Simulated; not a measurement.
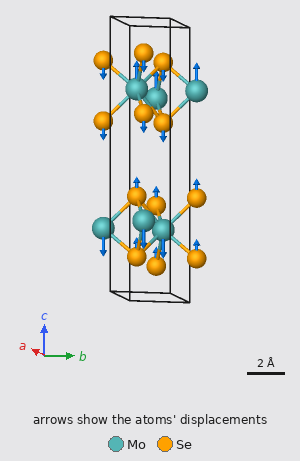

One vibrational mode of a crystal of MoSe2 at the zone centre. The blue arrows are the displacements of the atoms (eigenvector over the root of the mass), of arbitrary overall length and sign. A ball-and-stick model of the cell of the calculation, seen from a free direction.

Theory: DFT PBE, scalar-relativistic, plane waves, PAW.

The input:
```yaml
crystal:
  lattice:
    - [3.3206211667, 0.0, 0.0]
    - [-1.6603105834, 2.8757422867, 0.0]
    - [0.0, 0.0, 15.1435651311]
  atoms:
    - { symbol: Mo, position: [0.3333333333, 0.6666666667, 0.25] }
    - { symbol: Mo, position: [0.6666666667, 0.3333333333, 0.75] }
    - { symbol: Se, position: [0.3333333333, 0.6666666667, 0.6397996841] }
    - { symbol: Se, position: [0.6666666667, 0.3333333333, 0.1397996841] }
    - { symbol: Se, position: [0.3333333333, 0.6666666667, 0.8602003159] }
    - { symbol: Se, position: [0.6666666667, 0.3333333333, 0.3602003159] }
basis:
  ecutwfc: 420
kpoints:
  mp_grid: { grid: [12, 12, 2] }
hamiltonian:
  xc: pbe
scf:
  occupations: { method: fixed }
output:
  eigenvalues: true
phonons:
  method: dfpt
  dielectric: true
  rigid_motions: translations
  eigenvectors: true
  qmesh: [3, 3, 1]
  temperatures: { t_max: 1000, t_step: 100 }
  qpath:
    path:
      - [[0.0, 0.0, 0.0], [0.5, 0.0, 0.0], [0.33333333, 0.33333333, 0.0], [0.0, 0.0, 0.0], [0.0, 0.0, 0.5], [0.5, 0.0, 0.5], [0.33333333, 0.33333333, 0.5], [0.0, 0.0, 0.5]]
      - [[0.5, 0.0, 0.5], [0.5, 0.0, 0.0]]
      - [[0.33333333, 0.33333333, 0.5], [0.33333333, 0.33333333, 0.0]]
    npoints: 8
```

Launched with:
```bash
dft run input.yaml --threads 1 --pin off --max-ram 2560MiB --backend cpu --events-out ev --progress --plain --runs-dir out
```

Frequencies are those without the non-analytic (LO–TO) term.

Question: Give the symmetry, activity and frequency of this mode.

Answer: This is the B₁g mode at 343 cm⁻¹, the highest optical level, silent by symmetry (neither infrared- nor Raman-active). All motion is along c; atoms of one kind move against one another, with no net shift of any sublattice; the kinetic energy is shared as Mo 62 %, Se 38 %.

Run time: the PBE phonon run behind this needed 35 min of wall time on one thread of Intel Xeon 6975P-C (Granite Rapids), with a peak memory of 2.3 GiB. The host was shared, and the program was a development build.
